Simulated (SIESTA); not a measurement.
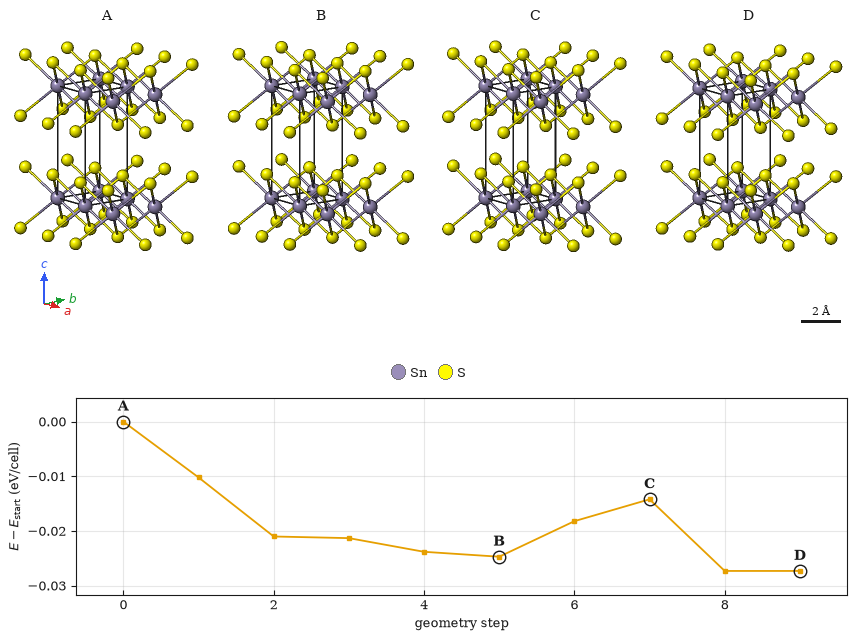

Frames of a relaxation of a crystal of SnS2 (set up in P-3m1), marked on the history of the run. Style: ball-and-stick. Shown: the cell of the calculation, repeated 2 × 1 × 1 with one cell outlined, slightly off an axis.

The run lets cell and atoms move.

All numbers below come from Kohn-Sham DFT of a periodic cell, PBEsol, PseudoDojo 0.4 standard NC, numerical atomic orbitals (SIESTA).

Input file:
```
SystemName                      SnS2
SystemLabel                     SnS2
NumberOfSpecies                 2
NumberOfAtoms                   3
%block ChemicalSpeciesLabel
  1  50 Sn
  2  16 S
%endblock ChemicalSpeciesLabel

LatticeConstant                 1.0 Ang
%block LatticeVectors
     3.6390000000     0.0000000000     0.0000000000
    -1.8195000000     3.1514664444     0.0000000000
     0.0000000000     0.0000000000     5.8680000000
%endblock LatticeVectors
AtomicCoordinatesFormat         Fractional
%block AtomicCoordinatesAndAtomicSpecies
     0.0000000000     0.0000000000     0.0000000000  1  Sn
     0.6666666667     0.3333333333     0.7500000000  2  S
     0.3333333333     0.6666666667     0.2500000000  2  S
%endblock AtomicCoordinatesAndAtomicSpecies

%block kgrid.MonkhorstPack
    6   0   0  0.0
    0   6   0  0.0
    0   0   4  0.0
%endblock kgrid.MonkhorstPack
XC.Functional                   GGA
XC.Authors                      PBEsol
PAO.BasisSize                   TZP
PAO.EnergyShift                 0.002 Ry
Mesh.Cutoff                     750 Ry
OccupationFunction              FD
ElectronicTemperature           0.05 eV
MaxSCFIterations                120
SCF.MustConverge                false
SCF.Mixer.Method                Pulay
SCF.Mixer.Weight                0.25
SCF.Mixer.History               8
SCF.DM.Tolerance                5.0e-05
SCF.H.Tolerance                 1.0e-03 eV
WriteForces                     true
Charge.Mulliken                 end
MD.TypeOfRun                    Broyden
MD.Steps                        40
MD.MaxForceTol                  0.01 eV/Ang
MD.MaxDispl                     0.1 Ang
WriteCoorStep                   true
AtomCoorFormatOut               Fractional
MD.VariableCell                 true
MD.MaxStressTol                 0.05 GPa
```

Run as
```bash
siesta < SnS2.fdf > SnS2.out 2>&1
```

Question: What happens along the run?

Answer: The largest moves relative to the cell, 0.054 Å, are those of S atoms. Sn stays in place. The volume changes by +0.3 %, with a = b 3.639 → 3.685 Å (+1.3 %), c 5.868 → 5.737 Å (−2.2 %). Near-neighbour distances that change, for instance: S–Sn 2.562 → 2.596 Å. The space group stays P-3m1 (No. 164). After 9 geometry steps the energy has fallen by 27.3 meV per cell of the calculation. Largest force component: 0.45 eV/Å at the start, 0.00086 eV/Å at the end. Pressure: 2.91 GPa at the start and 0.01 GPa at the end. Cost: 8.2 min on 1 thread of Arm Neoverse V1, with other jobs on the host, peak memory 0.47 GiB. From step 0 to 5: S atoms move most (0.02 Å), volume +2.4 %, energy −24.7 meV per cell of the calculation. From step 5 to 7: S atoms move most (0.03 Å), volume −2.1 %, energy +10.5 meV per cell of the calculation. From step 7 to 9: energy −13.1 meV per cell of the calculation.
